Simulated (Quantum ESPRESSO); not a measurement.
## Run report: KCeS2, band-structure run (part 2 of 2)

KCeS2 (R-3m, 4 atoms in the cell); Kohn-Sham DFT of a periodic cell, PBEsol, SSSP 1.3 efficiency PBE (Quantum ESPRESSO 7.5); cutoff 816.34 eV, 7×7×7 k-mesh, fermi-dirac of 0.05 eV, collinear spins. The structure derives from a Materials Project entry. The run did not end well.

Geometry of the input (Å; fractional positions):
```
2.1179  1.2228  7.3251
-2.1179  1.2228  7.3251
0.0000  -2.4456  7.3251
Ce 0.0000  0.0000  0.0000
K  0.5000  0.5000  0.5000
S  0.7361  0.7361  0.7361
S  0.2639  0.2639  0.2639
```

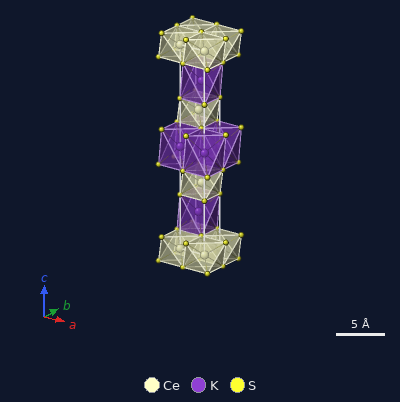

**Figure 1.** The structure as given in the input (polyhedral view of the cell 3 times as large as that of the calculation, set on its symmetry axes, seen slightly off an axis; polyhedra are completed across the faces of the cell). An atom can appear more than once, as a periodic image.

Log, continued
```
     total energy              =    -635.33299509 Ry
     estimated scf accuracy    <       0.03728306 Ry

     total magnetization       =     0.69 Bohr mag/cell
     absolute magnetization    =     0.74 Bohr mag/cell

     iteration #  8     ecut=    60.00 Ry     beta= 0.30
     Davidson diagonalization with overlap
     ethr =  9.15E-06,  avg # of iterations =  1.8

     negative rho (up, down):  0.000E+00 1.891E-03

     total energy              =    -635.31510389 Ry
     estimated scf accuracy    <       0.04526374 Ry

     total magnetization       =     0.71 Bohr mag/cell
     absolute magnetization    =     0.76 Bohr mag/cell

     iteration #  9     ecut=    60.00 Ry     beta= 0.30
     Davidson diagonalization with overlap
     ethr =  9.15E-06,  avg # of iterations =  2.0

     negative rho (up, down):  0.000E+00 1.780E-03

     total energy              =    -635.31929760 Ry
     estimated scf accuracy    <       0.05109784 Ry

     total magnetization       =     0.83 Bohr mag/cell
     absolute magnetization    =     0.87 Bohr mag/cell

     iteration # 10     ecut=    60.00 Ry     beta= 0.30
     Davidson diagonalization with overlap
     ethr =  9.15E-06,  avg # of iterations =  1.1

     negative rho (up, down):  0.000E+00 1.856E-03

     total energy              =    -635.31884311 Ry
     estimated scf accuracy    <       0.04650977 Ry

     total magnetization       =     0.82 Bohr mag/cell
     absolute magnetization    =     0.86 Bohr mag/cell

     iteration # 11     ecut=    60.00 Ry     beta= 0.30
     Davidson diagonalization with overlap
     ethr =  9.15E-06,  avg # of iterations =  1.1

     negative rho (up, down):  0.000E+00 1.248E-03

     total energy              =    -635.31036600 Ry
     estimated scf accuracy    <       0.05859159 Ry

     total magnetization       =     0.81 Bohr mag/cell
     absolute magnetization    =     0.84 Bohr mag/cell

     iteration # 12     ecut=    60.00 Ry     beta= 0.30
     Davidson diagonalization with overlap
     ethr =  9.15E-06,  avg # of iterations =  4.9

     negative rho (up, down):  0.000E+00 3.190E-03

     total energy              =    -635.30629040 Ry
     estimated scf accuracy    <       0.22856841 Ry

     total magnetization       =     0.50 Bohr mag/cell
     absolute magnetization    =     0.54 Bohr mag/cell

     iteration # 13     ecut=    60.00 Ry     beta= 0.30
     Davidson diagonalization with overlap
     ethr =  9.15E-06,  avg # of iterations =  3.3

     negative rho (up, down):  0.000E+00 5.786E-03

     total energy              =    -635.31790126 Ry
     estimated scf accuracy    <       0.08737473 Ry

     total magnetization       =     0.86 Bohr mag/cell
     absolute magnetization    =     0.91 Bohr mag/cell

     iteration # 14     ecut=    60.00 Ry     beta= 0.30
     Davidson diagonalization with overlap
     ethr =  9.15E-06,  avg # of iterations =  4.7

     negative rho (up, down):  0.000E+00 8.418E-03

     total energy              =    -635.31954006 Ry
     estimated scf accuracy    <       0.02841213 Ry

     total magnetization       =     0.98 Bohr mag/cell
     absolute magnetization    =     1.07 Bohr mag/cell

     iteration # 15     ecut=    60.00 Ry     beta= 0.30
     Davidson diagonalization with overlap
     ethr =  9.15E-06,  avg # of iterations =  2.4

     negative rho (up, down):  0.000E+00 1.210E-02

     total energy              =    -635.29465991 Ry
     estimated scf accuracy    <       0.01592385 Ry

     total magnetization       =     1.00 Bohr mag/cell
     absolute magnetization    =     1.12 Bohr mag/cell

     iteration # 16     ecut=    60.00 Ry     beta= 0.30
     Davidson diagonalization with overlap
     ethr =  9.15E-06,  avg # of iterations =  3.0

     negative rho (up, down):  0.000E+00 1.266E-02

     total energy              =    -635.29683298 Ry
     estimated scf accuracy    <       0.00989682 Ry

     total magnetization       =     1.00 Bohr mag/cell
     absolute magnetization    =     1.17 Bohr mag/cell

     iteration # 17     ecut=    60.00 Ry     beta= 0.30
     Davidson diagonalization with overlap
     ethr =  9.15E-06,  avg # of iterations =  1.1

     negative rho (up, down):  0.000E+00 6.038E-03

     total energy              =    -635.29824739 Ry
     estimated scf accuracy    <       0.01143701 Ry

     total magnetization       =     1.00 Bohr mag/cell
     absolute magnetization    =     1.18 Bohr mag/cell

     iteration # 18     ecut=    60.00 Ry     beta= 0.30
     Davidson diagonalization with overlap
     ethr =  9.15E-06,  avg # of iterations =  1.8

     negative rho (up, down):  0.000E+00 2.324E-03

     total energy              =    -635.30043726 Ry
     estimated scf accuracy    <       0.00453932 Ry

     total magnetization       =     1.00 Bohr mag/cell
     absolute magnetization    =     1.15 Bohr mag/cell

     iteration # 19     ecut=    60.00 Ry     beta= 0.30
     Davidson diagonalization with overlap
     ethr =  9.15E-06,  avg # of iterations =  1.4

     negative rho (up, down):  0.000E+00 2.623E-03

     total energy              =    -635.30344007 Ry
     estimated scf accuracy    <       0.00451747 Ry

     total magnetization       =     1.00 Bohr mag/cell
     absolute magnetization    =     1.11 Bohr mag/cell

     iteration # 20     ecut=    60.00 Ry     beta= 0.30
     Davidson diagonalization with overlap
     ethr =  9.15E-06,  avg # of iterations =  1.0

     negative rho (up, down):  0.000E+00 2.526E-03

     total energy              =    -635.30423905 Ry
     estimated scf accuracy    <       0.00288966 Ry

     total magnetization       =     1.00 Bohr mag/cell
     absolute magnetization    =     1.11 Bohr mag/cell

     iteration # 21     ecut=    60.00 Ry     beta= 0.30
     Davidson diagonalization with overlap
     ethr =  8.76E-06,  avg # of iterations =  1.0

     negative rho (up, down):  0.000E+00 1.598E-03

     total energy              =    -635.30540394 Ry
     estimated scf accuracy    <       0.00228277 Ry

     total magnetization       =     1.00 Bohr mag/cell
     absolute magnetization    =     1.11 Bohr mag/cell

     iteration # 22     ecut=    60.00 Ry     beta= 0.30
     Davidson diagonalization with overlap
     ethr =  6.92E-06,  avg # of iterations =  1.4

     negative rho (up, down):  0.000E+00 1.779E-03

     total energy              =    -635.30159649 Ry
     estimated scf accuracy    <       0.00041422 Ry

     total magnetization       =     1.00 Bohr mag/cell
     absolute magnetization    =     1.10 Bohr mag/cell

     iteration # 23     ecut=    60.00 Ry     beta= 0.30
     Davidson diagonalization with overlap
     ethr =  1.26E-06,  avg # of iterations =  4.0

     negative rho (up, down):  0.000E+00 1.803E-03

     total energy              =    -635.30130565 Ry
     estimated scf accuracy    <       0.00018180 Ry

     total magnetization       =     1.00 Bohr mag/cell
     absolute magnetization    =     1.11 Bohr mag/cell

     iteration # 24     ecut=    60.00 Ry     beta= 0.30
     Davidson diagonalization with overlap
     ethr =  5.51E-07,  avg # of iterations =  3.0

     negative rho (up, down):  0.000E+00 1.784E-03

     total energy              =    -635.30063585 Ry
     estimated scf accuracy    <       0.00011593 Ry

     total magnetization       =     1.00 Bohr mag/cell
     absolute magnetization    =     1.11 Bohr mag/cell

     iteration # 25     ecut=    60.00 Ry     beta= 0.30
     Davidson diagonalization with overlap
     ethr =  3.51E-07,  avg # of iterations =  2.2

     negative rho (up, down):  0.000E+00 1.722E-03

     total energy              =    -635.30060071 Ry
     estimated scf accuracy    <       0.00015253 Ry

     total magnetization       =     1.00 Bohr mag/cell
     absolute magnetization    =     1.11 Bohr mag/cell

     iteration # 26     ecut=    60.00 Ry     beta= 0.30
     Davidson diagonalization with overlap
     ethr =  3.51E-07,  avg # of iterations =  2.8

     negative rho (up, down):  0.000E+00 1.577E-03

     total energy              =    -635.30108445 Ry
     estimated scf accuracy    <       0.00007906 Ry

     total magnetization       =     1.00 Bohr mag/cell
     absolute magnetization    =     1.10 Bohr mag/cell

     iteration # 27     ecut=    60.00 Ry     beta= 0.30
     Davidson diagonalization with overlap
     ethr =  2.40E-07,  avg # of iterations =  3.6

     negative rho (up, down):  0.000E+00 1.678E-03

     total energy              =    -635.30128988 Ry
     estimated scf accuracy    <       0.00003299 Ry

     total magnetization       =     1.00 Bohr mag/cell
     absolute magnetization    =     1.10 Bohr mag/cell

     iteration # 28     ecut=    60.00 Ry     beta= 0.30
     Davidson diagonalization with overlap
     ethr =  1.00E-07,  avg # of iterations =  2.7

     negative rho (up, down):  0.000E+00 1.494E-03

     total energy              =    -635.30137079 Ry
     estimated scf accuracy    <       0.00003453 Ry

     total magnetization       =     1.00 Bohr mag/cell
     absolute magnetization    =     1.10 Bohr mag/cell

     iteration # 29     ecut=    60.00 Ry     beta= 0.30
     Davidson diagonalization with overlap
     ethr =  1.00E-07,  avg # of iterations =  4.3

     negative rho (up, down):  0.000E+00 1.479E-03

     total energy              =    -635.30142340 Ry
     estimated scf accuracy    <       0.00000656 Ry

     total magnetization       =     1.00 Bohr mag/cell
     absolute magnetization    =     1.09 Bohr mag/cell

     iteration # 30     ecut=    60.00 Ry     beta= 0.30
     Davidson diagonalization with overlap
     ethr =  1.99E-08,  avg # of iterations =  4.3

     negative rho (up, down):  0.000E+00 1.582E-03

     total energy              =    -635.30142908 Ry
     estimated scf accuracy    <       0.00000743 Ry

     total magnetization       =     1.00 Bohr mag/cell
     absolute magnetization    =     1.09 Bohr mag/cell

     iteration # 31     ecut=    60.00 Ry     beta= 0.30
     Davidson diagonalization with overlap
     ethr =  1.99E-08,  avg # of iterations =  4.0

     negative rho (up, down):  0.000E+00 1.560E-03

     total energy              =    -635.30146047 Ry
     estimated scf accuracy    <       0.00000387 Ry

     total magnetization       =     1.00 Bohr mag/cell
     absolute magnetization    =     1.09 Bohr mag/cell

     iteration # 32     ecut=    60.00 Ry     beta= 0.30
     Davidson diagonalization with overlap
     ethr =  1.17E-08,  avg # of iterations =  2.0

     negative rho (up, down):  0.000E+00 1.557E-03

     total energy              =    -635.30146316 Ry
     estimated scf accuracy    <       0.00000036 Ry

     total magnetization       =     1.00 Bohr mag/cell
     absolute magnetization    =     1.09 Bohr mag/cell

     iteration # 33     ecut=    60.00 Ry     beta= 0.30
     Davidson diagonalization with overlap
```

Outcome

- outcome: stopped at the time limit
- space group (tolerance 0.01 Å): R-3m (166)
- hardware: 2 threads of Intel Xeon @ 2.50GHz (Skylake/Cascade Lake), 16 GiB of memory available, shared host
- wall time: 25 min
- peak memory: 0.12 GiB

What went wrong

The run was cut off by its time limit, so the output is incomplete. Further notes kept with the run: potentials made for another functional. Notes on the run: negative rho. Points of doubt noted for this run: potentials made for another functional.
